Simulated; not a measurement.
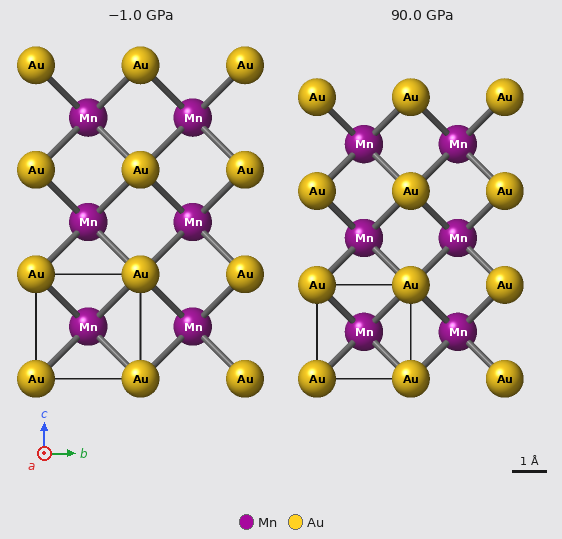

A crystal of MnAu (set up in Pm-3m), relaxed (cell and atoms) at several target pressures. The picture shows the first and the last member. Style: ball-and-stick. Shown: the cell of the calculation, repeated 1 × 2 × 3 with one cell outlined, along the a axis.

Computed with an electronic-structure code: DFT PBEsol, scalar-relativistic, plane waves, PAW. Set-up: plane-wave cutoff 420 eV; k-point mesh 14 × 14 × 14; occupations gaussian; smearing width 0.1 eV; collinear spin; cell and atoms relaxed; force threshold 0.008 eV/Å.

```csv
pressure (GPa),volume (Å³/atom),a (Å)
−1.0,15.828,3.163
0.0,15.716,3.156
1.0,15.600,3.148
4.0,15.284,3.127
12.0,?,?
25.0,13.746,3.018
50.0,12.650,2.936
90.0,11.473,2.842
```

### One row is withheld. What does the calculation give there?

Murnaghan's form V = V₀(1 + B′P/B₀)^(−1/B′), with V₀ = 15.716 Å³ from the row at zero pressure, fits the other rows with B₀ = 141 GPa and B′ = 4.09 (largest miss 0.027 Å³). At 12.0 GPa it gives 15.716 × (1 + 4.09 × 12.0/141)^(−1/4.09) = 14.609 Å³ per atom. The calculation gives 14.610 Å³/atom (a = 3.080 Å). The estimate is 0.001 Å³/atom too low. From the first member to the last: Au–Mn 2.740 → 2.461 Å.

The whole series:

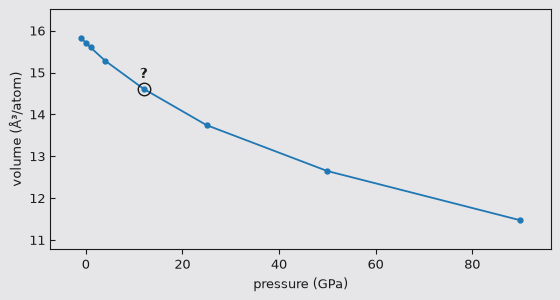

The cells carry a magnetic moment (3.9 to 3.0 μB per cell, summed over the sites, first to last member); only the order that this cell allows was tried.

Run times: 8 of the runs behind this (inputs of 2 atoms) needed 10 to 38 s of wall time each (median 33 s), on 1 to 4 threads of Intel Xeon 6975P-C (Granite Rapids), where recorded. For example: PBEsol cell relaxation, 10 s on 4 threads. Some hosts were shared, so the times are rough. The program was a development build.
